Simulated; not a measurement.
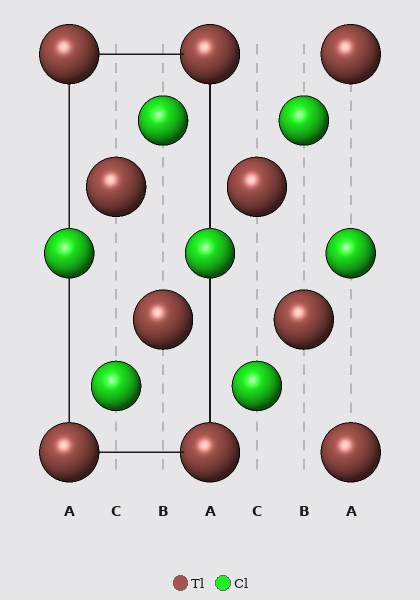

Projection along an edge of the hexagonal mesh, stacking direction [111] upwards. The dashed lines mark the three columns A (0, 0), B (1/3, 2/3) and C (2/3, 1/3). The box is the hexagonal cell of the face-centred cubic lattice. The sequence starts with the first layer at or above the cell's origin.

TlCl (space group Fm-3m, No. 225). Coordinates: the end point of a relaxation (final pressure about 4 GPa) with DFT LDA, scalar-relativistic, plane waves, PAW.

Q: Give the sequence of layers in one repeat, with element and column.

A: Tl(A) – Cl(C) – Tl(B) – Cl(A) – Tl(C) – Cl(B) (six layers in 10.36 Å).

Q: How are the Cl layers alone stacked?

A: Cl layers alone: CAB, the cubic close-packed type.

Q: Which positions between or in the Cl layers do the other atoms fill?

A: Tl: three octahedral sites (per hexagonal cell).

Run time: the LDA cell relaxation behind this (2 atoms in its input) took 4.5 s on one thread (processor not recorded). The program was a development build.
